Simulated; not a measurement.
```yaml
crystal:
  lattice:
    - [0.00000, -3.13007, 0.00000]
    - [-5.04341, 0.00000, -0.00011]
    - [0.00324, 0.00000, -5.41799]
  atoms:
    - { symbol: Al, position: [0.52826, 0.49977, 0.83267] }
    - { symbol: Al, position: [0.51634, 0.99908, 0.16519] }
    - { symbol: Al, position: [0.05591, 0.99891, 0.66831] }
    - { symbol: Ga, position: [0.94918, 0.50058, 0.33380] }
    - { symbol: N, position: [0.01520, 0.88883, 0.33367] }
    - { symbol: N, position: [0.55311, 0.87755, 0.83284] }
    - { symbol: N, position: [0.46408, 0.37488, 0.15981] }
    - { symbol: N, position: [0.02694, 0.37681, 0.67371] }
```

Space group P1; a cell that goes back to a database of computed crystals (as listed there, or changed since), not necessarily the ambient phase; not relaxed (largest force 1.2 eV/Å).

The calculation used DFT PBEsol, scalar-relativistic, plane waves, PAW.

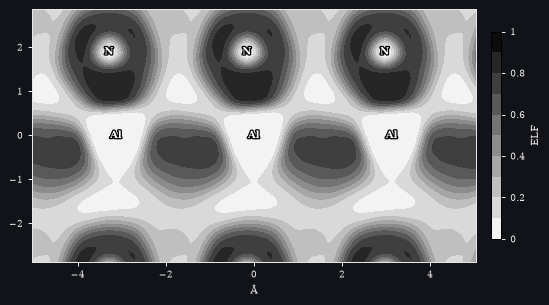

Al₃GaN₄. Electron localisation function on the (001) plane of the conventional cell.

**What does the map show?**

Atoms in the plane: Al and N.
Atoms just off the plane (Ga, 0.9 Å away and N, 0.9 Å away) can leave unmarked features too.
Al–N (1.90 Å): the ELF peaks at about 0.90 in the valence shell of N, 0.7 Å from its nucleus, and is about 0.90 at the midpoint.

Timing: the PBEsol single point behind this (8 atoms in its input) took 4.5 s (wall time) on 2 threads of AMD EPYC 9R45 (Zen 5), with a peak memory of 0.54 GiB. Command: `dft run input.yaml --threads 2 --pin off --max-ram 5120MiB --backend cpu --events-out ev --progress --plain --runs-dir out`. The host was shared, so the time is rough. The program was a development build.
